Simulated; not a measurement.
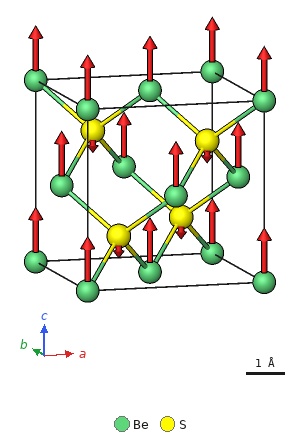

One vibrational mode of crystalline BeS at the zone centre. Displacements are drawn as red arrows; their common scale and sign are arbitrary. The picture is a ball-and-stick view of the conventional cell (4 times the calculation's cell), seen slightly off an axis. Lengths and directions refer to the drawn axes.

The calculation used DFT PBE, scalar-relativistic, plane waves, PAW. Settings: plane-wave cutoff 420 eV; k-point mesh 8 × 8 × 8; occupations gaussian; smearing width 0.05 eV; no spin polarisation.

Frequencies are those without the non-analytic (LO–TO) term.

What mode is this, and where does it lie in the spectrum?

Answer. This is the T₂ mode (triply degenerate; one member of the set is drawn) at 558 cm⁻¹, the only optical level, infrared- and Raman-active by symmetry. The Be sublattice moves against the S sublattice, along c; the kinetic energy is shared as Be 78 %, S 22 %.

The PBE phonon run behind this took 2.4 s (wall time) on 2 threads of Arm Neoverse V2, with a peak memory of 0.32 GiB. Command: `dft run input.yaml --threads 2 --pin off --max-ram 5120MiB --backend cpu --events-out ev --progress --plain --runs-dir out`. The host was shared, and the program was a development build.
